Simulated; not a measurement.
**Geometry relaxation, with input and output: KCuO₂ (part 1 of 2)**

KCuO₂ (Cmcm, 8 atoms in the cell), computed with DFT PBE+U+D3(BJ), scalar-relativistic, plane waves, PAW, Ueff = 4 eV on Cu d, no spin polarisation.

The structure derives from a Materials Project entry. It belongs to a series of runs on one base structure; here: Li replaced by K, relaxed. Figures and captions count atoms from 1; the log counts them from 0 in places.

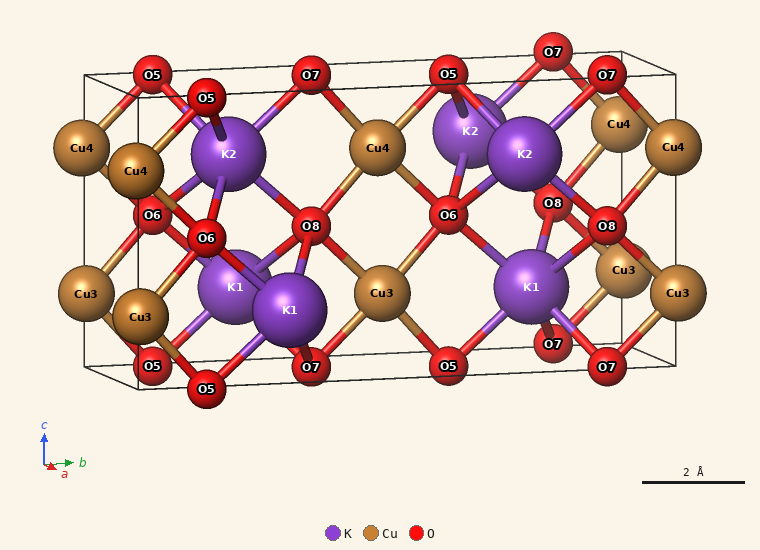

*The structure as given in the input (ball-and-stick view of the cell 2 times as large as that of the calculation, set on its symmetry axes, seen slightly off an axis; atoms are numbered from 1 in the order of the input).*

Near neighbours in the crystal (not all of them lie inside the picture): K has 6 O at 2.28 to 2.46 Å; Cu has 4 O at 2.03 to 2.04 Å; O has 2 Cu at 2.03 to 2.04 Å and 3 K at 2.28 to 2.46 Å.

Input file
```yaml
crystal:
  lattice:
    - [1.7482123768, -5.5785264658, 0.0]
    - [1.7482123768, 5.5785264658, 0.0]
    - [0.0, 0.0, 5.8176720945]
  atoms:
    - { symbol: K, position: [0.7184211576, 0.2815788424, 0.25] }
    - { symbol: K, position: [0.2815788424, 0.7184211576, 0.75] }
    - { symbol: Cu, position: [0.9956159803, 0.0043840197, 0.25] }
    - { symbol: Cu, position: [0.0043840197, 0.9956159803, 0.75] }
    - { symbol: O, position: [0.872416038, 0.127583962, 0.9911579444] }
    - { symbol: O, position: [0.872416038, 0.127583962, 0.5088420556] }
    - { symbol: O, position: [0.127583962, 0.872416038, 0.0088420556] }
    - { symbol: O, position: [0.127583962, 0.872416038, 0.4911579444] }
basis:
  ecutwfc: 420
kpoints:
  mp_grid: { grid: [6, 6, 4] }
hamiltonian:
  xc: pbe
  dispersion: d3bj
  hubbard: { sites: [{ species: Cu, l: d, u_eff: 4.0 }] }
scf:
  occupations: { method: gaussian, width: 0.1 }
output:
  forces: true
  stress: true
  eigenvalues: true
relax:
  adjacent_minimum: "off"
  f_tol: 0.0325
  max_steps: 70
  cell: { stress_tol: 0.24 }
```

Launch command:
```bash
dft run input.yaml --threads 2 --pin off --max-ram 5120MiB --backend cpu --events-out ev --progress --plain --runs-dir out
```

Log
```
K: projections on atomic orbitals take those of the free atom [Ne] 3s2 3p6 4s1, of charge +0.00 (hamiltonian.pseudopotentials.projection_atoms); the dataset's partial waves leave at most 2.3e-7 of an orbital's norm unspanned inside its sphere
Cu: projections on atomic orbitals take those of the free atom [Ne] 3s2 3p6 3d10 4s1, of charge +0.00 (hamiltonian.pseudopotentials.projection_atoms); the dataset's partial waves leave at most 2.0e-6 of an orbital's norm unspanned inside its sphere
O: projections on atomic orbitals take those of the free atom [He] 2s2 2p4, of charge +0.00 (hamiltonian.pseudopotentials.projection_atoms); the dataset's partial waves leave at most 1.9e-8 of an orbital's norm unspanned inside its sphere
Engine: dft, x86_64-unknown-linux-gnu
Pseudopotentials: kind: paw
Pseudopotential: K, paw, valence charge 9, recommended cutoff 420 eV (normal), K.paw
Pseudopotential: Cu, paw, valence charge 19, recommended cutoff 420 eV (normal), Cu.paw
Pseudopotential: O, paw, valence charge 6, recommended cutoff 420 eV (normal), O.paw
Functional definition: PBE
  parameter kappa = 0.804
  parameter beta = 0.06672455060314922
  exchange = pbe_x(kappa = kappa, mu = beta*pi^2/3)
  correlation = pbe_c(beta = beta)
Crystal: 8 atoms, lattice volume = 113.473 Å³
Basis set: ecut = 420 eV, 2209 PW (Γ), exchange–correlation on 80×80×80 points (8 copies of the dense FFT grid, shifted against one another)
Bands: 48, of which v1, the nominal top of the filled ones, is band 40 counted from 1 (39 counted from 0)
Symmetry: 8 space group operations
Space group: Cmcm (ITA 63), of the structure as read, at distance tolerance 4.8e-5 Å
k-points: 39 of 144
Non-local potential: K, projectors of the file, l = 0: 3, l = 1: 2, l = 2: 2
Non-local potential: Cu, projectors of the file, l = 0: 3, l = 1: 2, l = 2: 3, l = 3: 1
Non-local potential: O, projectors of the file, l = 0: 2, l = 1: 2, l = 2: 1
PAW form: soft (Blöchl's): semilocal exchange-correlation on the pseudo side does not see the compensation charge
PAW one-centre angular grid: K, 110 points (default); XC on 64 Gauss nodes
PAW one-centre angular grid: Cu, 590 points (default); XC on 64 Gauss nodes
PAW one-centre angular grid: O, 110 points (default); XC on 64 Gauss nodes
Initial density: superposition of atomic densities (chi_scale 0.1, normalization cell, long waves of neutral atoms under a Hubbard term (reshape's long-wave potential 0.01 eV rms, cloud 2.69 Å wide))
Initial wavefunctions: pseudopotential atomic-orbital guess
Functional: x = pbe(κ = 0.804, μ = 0.2195149727645171), c = pbe(β = 0.06672455060314922)
SCF iter   1: F=—  HF=-18592.149246 eV  |F-HF|=—  |Δ(HF+E_count)|=         —  Δρ=8.69e-2  dr2=8.79e0  ethr=3.10e-3  ⟨swp⟩=7.5  Hψ=7257  notcnv=0  defer=40
preconditioner: auto → Resta (q_TF=auto, 2.574 Å⁻¹)  ε∞=6.2  [insulator: Δε(μ)=0.495 eV  Ē_g=11.816 eV  σ=0.100 eV  W_gap=1.00  n_scr=36 (ndim 8)  ℏωp=27.0 eV  f_vac=0.027  D(μ)=0.00/eV (n_scr^D=0)  ε∞_Penn≈6.2]
SCF iter   2: F=—  HF=-18590.602186 eV  |F-HF|=—  |Δ(HF+E_count)|=    1.55e0  Δρ=3.82e-2  dr2=2.66e0  ethr=3.10e-3  ⟨swp⟩=2.7  Hψ=3646  notcnv=0  defer=131
SCF iter   3: F=—  HF=-18590.049487 eV  |F-HF|=—  |Δ(HF+E_count)|=   5.53e-1  Δρ=2.05e-2  dr2=4.49e-1  ethr=3.10e-3  ⟨swp⟩=3.0  Hψ=3545  notcnv=0  defer=131
SCF iter   4: F=—  HF=-18589.921195 eV  |F-HF|=—  |Δ(HF+E_count)|=   1.28e-1  Δρ=5.53e-3  dr2=5.74e-2  ethr=5.61e-4  ⟨swp⟩=3.4  Hψ=3266  notcnv=0  defer=114
SCF iter   5: F=—  HF=-18589.954832 eV  |F-HF|=—  |Δ(HF+E_count)|=   3.36e-2  Δρ=1.68e-2  dr2=2.27e-1  ethr=7.18e-5  ⟨swp⟩=2.2  Hψ=3207  notcnv=0  defer=114  recentre
SCF iter   6: F=—  HF=-18589.924740 eV  |F-HF|=—  |Δ(HF+E_count)|=   3.01e-2  Δρ=2.70e-3  dr2=9.29e-3  ethr=7.18e-5  ⟨swp⟩=2.6  Hψ=3929  notcnv=0  defer=91
SCF iter   7: F=—  HF=-18589.923715 eV  |F-HF|=—  |Δ(HF+E_count)|=   1.03e-3  Δρ=8.87e-4  dr2=7.18e-4  ethr=1.16e-5  ⟨swp⟩=2.0  Hψ=2859  notcnv=0  defer=91
SCF iter   8: F=—  HF=-18589.924295 eV  |F-HF|=—  |Δ(HF+E_count)|=   5.80e-4  Δρ=5.83e-4  dr2=2.95e-4  ethr=8.98e-7  ⟨swp⟩=2.0  Hψ=2558  notcnv=0  defer=91
SCF iter   9: F=—  HF=-18589.924312 eV  |F-HF|=—  |Δ(HF+E_count)|=   1.75e-5  Δρ=2.31e-4  dr2=4.96e-5  ethr=3.69e-7  ⟨swp⟩=2.1  Hψ=2564  notcnv=0  defer=91
SCF iter  10: F=—  HF=-18589.924318 eV  |F-HF|=—  |Δ(HF+E_count)|=   5.38e-6  Δρ=4.73e-5  dr2=2.24e-6  ethr=6.20e-8  ⟨swp⟩=1.6  Hψ=1830  notcnv=0  defer=91
SCF iter  11: F=-18589.924318 eV  HF=-18589.924318 eV  |F-HF|=2.42e-9  |Δ(HF+E_count)|=   4.48e-7  Δρ=5.00e-6  dr2=2.99e-8  ethr=1.25e-10  ⟨swp⟩=11.5  Hψ=9701  notcnv=0
SCF 1 converged in 11 iterations: F = -18589.924318 eV  dr2 = 2.99e-8
  greatest PAW one-centre occupation: 1.000 electrons in one spin orbital (limit 2), on the Cu atom at site 3 (counted from 0), in its partial waves of l = 0
relax step   1: F+E_penalty+E_count = -18589.92431806 eV  Δ(F+E_penalty+E_count) = +0.000e0 eV  max|allowed force component| = 4.103e0 eV/Å  Δτ_max = 0.0000 Å  P = +0.133 GPa  Ω = 113.473 Å³  (11 SCF iters, dr2 threshold 1.00e-7 eV, accepted)
Crystal: 8 atoms, lattice volume = 123.744 Å³
Basis set: ecut = 420 eV, 2419 PW (Γ), exchange–correlation on 80×80×80 points (8 copies of the dense FFT grid, shifted against one another)
Initial density: handed on by an earlier stage of this run
Initial wavefunctions: those handed on with the density
iter 1 solved again at ethr=1.14e-3 eV; its pass at ethr=3.10e-3 eV (dr2=9.11e-1 eV) is discarded
SCF iter   1: F=—  HF=-18592.310735 eV  |F-HF|=—  |Δ(HF+E_count)|=         —  Δρ=3.99e-2  dr2=9.11e-1  ethr=1.14e-3  ⟨swp⟩=2.1  Hψ=10029  notcnv=0
preconditioner: auto → Resta (q_TF=auto, 2.537 Å⁻¹)  ε∞=4.9  [insulator: Δε(μ)=0.794 eV  Ē_g=13.480 eV  σ=0.100 eV  W_gap=1.00  n_scr=36 (ndim 8)  ℏωp=26.7 eV  f_vac=0.178  D(μ)=0.00/eV (n_scr^D=0)  ε∞_Penn≈4.9]
SCF iter   2: F=—  HF=-18592.293003 eV  |F-HF|=—  |Δ(HF+E_count)|=   1.77e-2  Δρ=3.04e-2  dr2=6.91e-1  ethr=1.14e-3  ⟨swp⟩=3.1  Hψ=3208  notcnv=0
SCF iter   3: F=—  HF=-18592.199352 eV  |F-HF|=—  |Δ(HF+E_count)|=   9.37e-2  Δρ=1.50e-2  dr2=1.01e-1  ethr=8.64e-4  ⟨swp⟩=2.8  Hψ=3203  notcnv=0  defer=112
SCF iter   4: F=—  HF=-18592.195222 eV  |F-HF|=—  |Δ(HF+E_count)|=   4.13e-3  Δρ=5.80e-3  dr2=1.18e-2  ethr=1.26e-4  ⟨swp⟩=2.0  Hψ=2354  notcnv=0  defer=112
SCF iter   5: F=—  HF=-18592.196491 eV  |F-HF|=—  |Δ(HF+E_count)|=   1.27e-3  Δρ=1.06e-3  dr2=1.19e-3  ethr=1.48e-5  ⟨swp⟩=2.6  Hψ=2876  notcnv=0  defer=112
SCF iter   6: F=—  HF=-18592.196478 eV  |F-HF|=—  |Δ(HF+E_count)|=   1.39e-5  Δρ=3.98e-4  dr2=2.07e-4  ethr=1.48e-6  ⟨swp⟩=2.0  Hψ=2460  notcnv=0  defer=112
SCF iter   7: F=—  HF=-18592.196476 eV  |F-HF|=—  |Δ(HF+E_count)|=   1.48e-6  Δρ=7.09e-5  dr2=8.38e-6  ethr=2.58e-7  ⟨swp⟩=2.0  Hψ=2642  notcnv=0  defer=112
SCF iter   8: F=—  HF=-18592.196480 eV  |F-HF|=—  |Δ(HF+E_count)|=   4.32e-6  Δρ=3.91e-5  dr2=1.80e-6  ethr=1.05e-8  ⟨swp⟩=2.0  Hψ=2774  notcnv=0  defer=112
SCF iter   9: F=-18592.196481 eV  HF=-18592.196481 eV  |F-HF|=1.20e-7  |Δ(HF+E_count)|=   6.37e-7  Δρ=1.23e-5  dr2=1.57e-7  ethr=1.00e-9  ⟨swp⟩=10.3  Hψ=7913  notcnv=0
SCF 2 converged in 9 iterations: F = -18592.196481 eV  dr2 = 1.57e-7
relax step   2: F+E_penalty+E_count = -18592.19648094 eV  Δ(F+E_penalty+E_count) = -2.272e0 eV  max|allowed force component| = 1.905e0 eV/Å  Δτ_max = 0.1797 Å  P = -4.739 GPa  Ω = 123.744 Å³  energy of the carried Pulay correction = -2.836e-2 eV  (9 SCF iters, dr2 threshold 8.00e-7 eV, accepted)
[... from here on the SCF iterations and repeated set-up lines of each step are left out, up to the last step ...]
SCF 3 converged in 7 iterations: F = -18592.754463 eV  dr2 = 6.03e-7
relax step   3: F+E_penalty+E_count = -18592.75446345 eV  Δ(F+E_penalty+E_count) = -5.580e-1 eV  max|allowed force component| = 1.075e0 eV/Å  Δτ_max = 0.0519 Å  P = -2.920 GPa  Ω = 124.943 Å³  energy of the carried Pulay correction = -3.151e-2 eV  (7 SCF iters, dr2 threshold 8.00e-7 eV, accepted)
SCF 4 converged in 8 iterations: F = -18592.896815 eV  dr2 = 1.93e-7
relax step   4: F+E_penalty+E_count = -18592.89681510 eV  Δ(F+E_penalty+E_count) = -1.424e-1 eV  max|allowed force component| = 1.892e-1 eV/Å  Δτ_max = 0.0904 Å  P = -0.260 GPa  Ω = 127.592 Å³  energy of the carried Pulay correction = -3.837e-2 eV  (8 SCF iters, dr2 threshold 8.00e-7 eV, accepted)
SCF 5 converged in 8 iterations: F = -18592.922849 eV  dr2 = 7.70e-8
relax step   5: F+E_penalty+E_count = -18592.92284878 eV  Δ(F+E_penalty+E_count) = -2.603e-2 eV  max|allowed force component| = 3.882e-2 eV/Å  Δτ_max = 0.0247 Å  P = +0.061 GPa  Ω = 125.650 Å³  energy of the carried Pulay correction = -3.336e-2 eV  (8 SCF iters, dr2 threshold 8.00e-7 eV, accepted)
SCF 6 converged in 8 iterations: F = -18592.923546 eV  dr2 = 4.69e-9
relax step   6: F+E_penalty+E_count = -18592.92354592 eV  Δ(F+E_penalty+E_count) = -6.971e-4 eV  max|allowed force component| = 7.916e-3 eV/Å  Δτ_max = 0.0140 Å  P = +0.092 GPa  Ω = 125.657 Å³  energy of the carried Pulay correction = -3.338e-2 eV  (8 SCF iters, dr2 threshold 9.42e-8 eV, accepted)
SCF 7 converged in 9 iterations: F = -18593.050429 eV  dr2 = 4.72e-11
relax step   7: F+E_penalty+E_count = -18593.05042920 eV  Δ(F+E_penalty+E_count) = -1.269e-1 eV  max|allowed force component| = 7.891e-3 eV/Å  Δτ_max = 0.0000 Å  P = +1.466 GPa  Ω = 125.657 Å³  stress off target by 2.71e0 GPa  SCF on the basis re-selected at this cell (its energy is not comparable with the rows above)  (9 SCF iters)
SCF 8 converged in 9 iterations: F = -18593.096676 eV  dr2 = 3.86e-8
relax step   8: F+E_penalty+E_count = -18593.09667550 eV  Δ(F+E_penalty+E_count) = -4.625e-2 eV  max|allowed force component| = 6.900e-2 eV/Å  Δτ_max = 0.0347 Å  P = +0.468 GPa  Ω = 130.092 Å³  energy of the carried Pulay correction = -1.283e-2 eV  (9 SCF iters, dr2 threshold 8.00e-7 eV, accepted)
SCF 9 converged in 8 iterations: F = -18593.100857 eV  dr2 = 4.83e-7
relax step   9: F+E_penalty+E_count = -18593.10085694 eV  Δ(F+E_penalty+E_count) = -4.181e-3 eV  max|allowed force component| = 4.741e-3 eV/Å  Δτ_max = 0.0358 Å  P = -0.148 GPa  Ω = 133.485 Å³  energy of the carried Pulay correction = -2.286e-2 eV  (8 SCF iters, dr2 threshold 8.00e-7 eV, accepted)
SCF 10 converged in 8 iterations: F = -18593.103242 eV  dr2 = 7.85e-9
relax step  10: F+E_penalty+E_count = -18593.10324172 eV  Δ(F+E_penalty+E_count) = -2.385e-3 eV  max|allowed force component| = 1.278e-3 eV/Å  Δτ_max = 0.0066 Å  P = +0.016 GPa  Ω = 132.872 Å³  energy of the carried Pulay correction = -2.107e-2 eV  (8 SCF iters, dr2 threshold 1.47e-7 eV, accepted)
SCF 11 converged in 7 iterations: F = -18593.147693 eV  dr2 = 8.08e-10
relax step  11: F+E_penalty+E_count = -18593.14769338 eV  Δ(F+E_penalty+E_count) = -4.445e-2 eV  max|allowed force component| = 2.479e-3 eV/Å  Δτ_max = 0.0000 Å  P = +0.506 GPa  Ω = 132.872 Å³  stress off target by 1.10e0 GPa  SCF on the basis re-selected at this cell (its energy is not comparable with the rows above)  (7 SCF iters)
SCF 12 converged in 8 iterations: F = -18593.154852 eV  dr2 = 1.63e-7
relax step  12: F+E_penalty+E_count = -18593.15485205 eV  Δ(F+E_penalty+E_count) = -7.159e-3 eV  max|allowed force component| = 2.961e-3 eV/Å  Δτ_max = 0.0199 Å  P = +0.199 GPa  Ω = 135.113 Å³  energy of the carried Pulay correction = -6.813e-3 eV  (8 SCF iters, dr2 threshold 8.00e-7 eV, accepted)
SCF 13 converged in 8 iterations: F = -18593.153004 eV  dr2 = 9.32e-8
relax step  13: F+E_penalty+E_count = -18593.15300378 eV  Δ(F+E_penalty+E_count) = +1.848e-3 eV  max|allowed force component| = 2.556e-2 eV/Å  Δτ_max = 0.0194 Å  P = +0.067 GPa  Ω = 136.601 Å³  energy of the carried Pulay correction = -1.201e-2 eV  (8 SCF iters, dr2 threshold 6.08e-7 eV, accepted)
SCF 14 converged in 8 iterations: F = -18593.170009 eV  dr2 = 6.66e-11
relax step  14: F+E_penalty+E_count = -18593.17000893 eV  Δ(F+E_penalty+E_count) = -1.701e-2 eV  max|allowed force component| = 2.557e-2 eV/Å  Δτ_max = 0.0000 Å  P = +0.152 GPa  Ω = 136.601 Å³  stress off target by 3.61e-1 GPa  SCF on the basis re-selected at this cell (its energy is not comparable with the rows above)  (8 SCF iters)
SCF 15 converged in 8 iterations: F = -18593.167941 eV  dr2 = 5.44e-8
relax step  15: F+E_penalty+E_count = -18593.16794106 eV  Δ(F+E_penalty+E_count) = +2.068e-3 eV  max|allowed force component| = 3.969e-2 eV/Å  Δτ_max = 0.0116 Å  P = -0.020 GPa  Ω = 137.978 Å³  energy of the carried Pulay correction = -3.947e-3 eV  (8 SCF iters, dr2 threshold 3.26e-7 eV, accepted)
SCF 16 converged in 6 iterations: F = -18593.168165 eV  dr2 = 5.43e-9
relax step  16: F+E_penalty+E_count = -18593.16816510 eV  Δ(F+E_penalty+E_count) = -2.240e-4 eV  max|allowed force component| = 7.665e-4 eV/Å  Δτ_max = 0.0029 Å  P = -0.001 GPa  Ω = 137.949 Å³  energy of the carried Pulay correction = -3.912e-3 eV  (6 SCF iters, dr2 threshold 9.85e-8 eV, accepted)
iter 1 solved again at ethr=2.27e-7 eV; its pass at ethr=3.10e-3 eV (dr2=1.81e-4 eV) is discarded
SCF iter   1: F=—  HF=-18593.170155 eV  |F-HF|=—  |Δ(HF+E_count)|=         —  Δρ=2.14e-4  dr2=3.49e-6  ethr=2.27e-7  ⟨swp⟩=3.0  Hψ=12088  notcnv=0
preconditioner: auto → Resta (q_TF=auto, 2.491 Å⁻¹)  ε∞=4.4  [insulator: Δε(μ)=1.095 eV  Ē_g=13.659 eV  σ=0.100 eV  W_gap=1.00  n_scr=40 (ndim 8)  ℏωp=25.3 eV  f_vac=0.250  D(μ)=0.00/eV (n_scr^D=0)  ε∞_Penn≈4.4]
SCF iter   2: F=—  HF=-18593.171844 eV  |F-HF|=—  |Δ(HF+E_count)|=   1.69e-3  Δρ=1.08e-4  dr2=1.14e-6  ethr=4.36e-9  ⟨swp⟩=2.0  Hψ=3053  notcnv=0
SCF iter   3: F=—  HF=-18593.172422 eV  |F-HF|=—  |Δ(HF+E_count)|=   5.78e-4  Δρ=4.93e-5  dr2=9.06e-7  ethr=1.42e-9  ⟨swp⟩=2.0  Hψ=3026  notcnv=0
SCF iter   4: F=—  HF=-18593.172497 eV  |F-HF|=—  |Δ(HF+E_count)|=   7.47e-5  Δρ=1.63e-5  dr2=1.81e-7  ethr=1.13e-9  ⟨swp⟩=2.0  Hψ=2825  notcnv=0
SCF iter   5: F=—  HF=-18593.172500 eV  |F-HF|=—  |Δ(HF+E_count)|=   3.81e-6  Δρ=2.36e-6  dr2=4.15e-9  ethr=2.27e-10  ⟨swp⟩=2.0  Hψ=2636  notcnv=0
SCF iter   6: F=-18593.172500 eV  HF=-18593.172500 eV  |F-HF|=2.29e-9  |Δ(HF+E_count)|=   7.84e-8  Δρ=5.56e-7  dr2=5.26e-10  ethr=2.30e-12  ⟨swp⟩=5.4  Hψ=7185  notcnv=0
SCF 17 converged in 6 iterations: F = -18593.172500 eV  dr2 = 5.26e-10
relax step  17: F+E_penalty+E_count = -18593.17250047 eV  Δ(F+E_penalty+E_count) = -4.335e-3 eV  max|allowed force component| = 7.977e-4 eV/Å  Δτ_max = 0.0000 Å  P = +0.017 GPa  Ω = 137.949 Å³  stress off target by 8.52e-2 GPa  SCF on the basis re-selected at this cell (its energy is not comparable with the rows above)  (6 SCF iters)
```

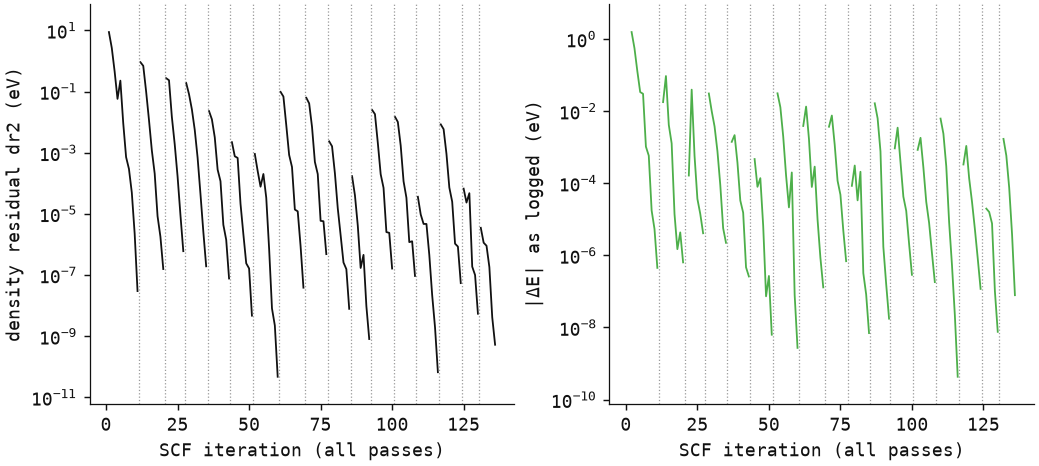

*Convergence of the self-consistent field: density residual dr2 and size of the energy change against the SCF iteration. The dotted lines part the SCF passes of the relaxation: geometry steps, rejected trials and re-solves on a re-selected basis.*

The 17 passes take 6 to 11 iterations each, 136 in all.

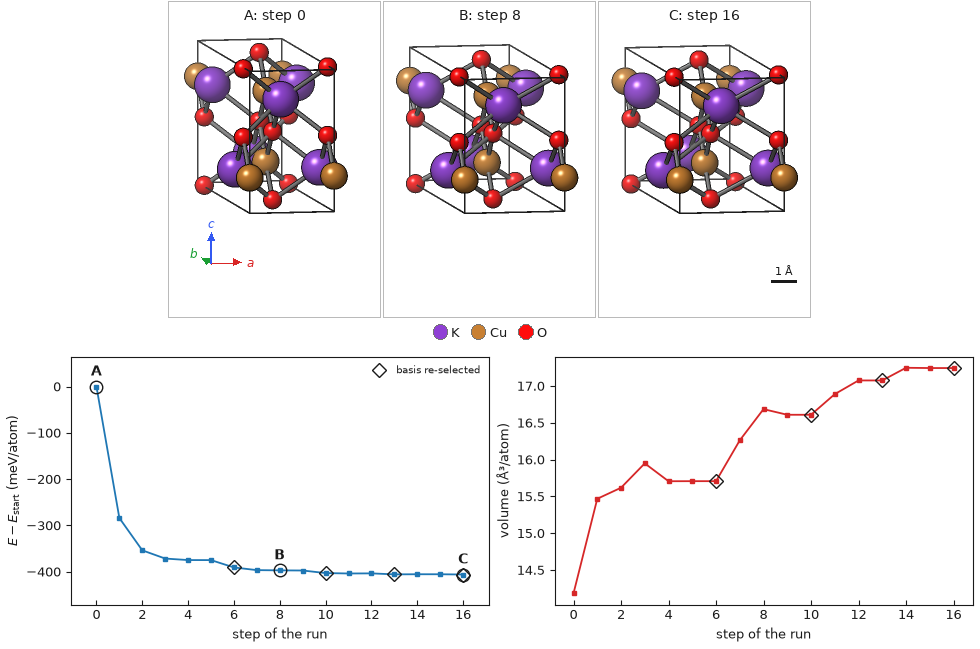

*Frames of the relaxation (ball-and-stick view of the cell 2 times as large as that of the calculation, set on its symmetry axes, seen slightly off an axis) above the curves, on which the letters mark them (the first geometry is step 0 here and step 1 in the log).*

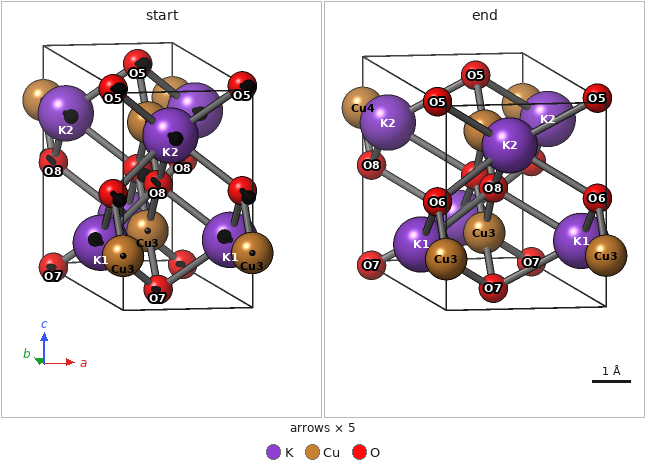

*Before (left) and after (right) the relaxation, at one scale (ball-and-stick view of the cell 2 times as large as that of the calculation, set on its symmetry axes, seen slightly off an axis). The black arrows give the displacements (without the part carried along by the change of the cell), magnified 5 times.*

The energy falls by 405 meV per atom in 12 geometry steps. The largest force component goes from 4.1 to 0.0008 eV/Å. Pressure: 0.13 GPa at the start and 0.02 GPa at the end. 3 further SCFs at an unchanged geometry re-selected the plane-wave basis for the new cell. The largest moves relative to the cell, 0.25 Å, are those of O5, O6, O7 and O8. Largest moves by element: O 0.25 Å, K 0.22 Å, Cu 0.02 Å. Cell: a 3.496 → 4.329 Å (+23.8 %), b 11.157 → 11.653 Å (+4.4 %), c 5.818 → 5.469 Å (−6.0 %). Volume +21.6 %. Distances before and after: K1–O5 2.285 → 2.661 Å, K1–O7 2.460 → 2.767 Å, Cu3–O5 2.039 → 1.844 Å, Cu3–O7 2.034 → 1.846 Å. Among the angles that change: O5–K1–O6 82.5° → 63.2°, K2–O7–Cu3 177.6° → 165.1°, O7–K1–O7 90.6° → 102.9°. The space group stays Cmcm (No. 63). The energy change given includes the shifts at the re-selections in mid-walk, which come without any move. A last SCF at the same geometry on a re-selected plane-wave basis shifts the energy by −0.5 meV per atom. (Atoms are counted from 1 in the order of the input.)

Cost: the PBE+U+D3(BJ) cell relaxation behind this (8 atoms in its input) took 84 s of wall time on 2 threads of AMD EPYC 9R14 (Zen 4), with a peak memory of 0.76 GiB. The host was shared, and the program was a development build.
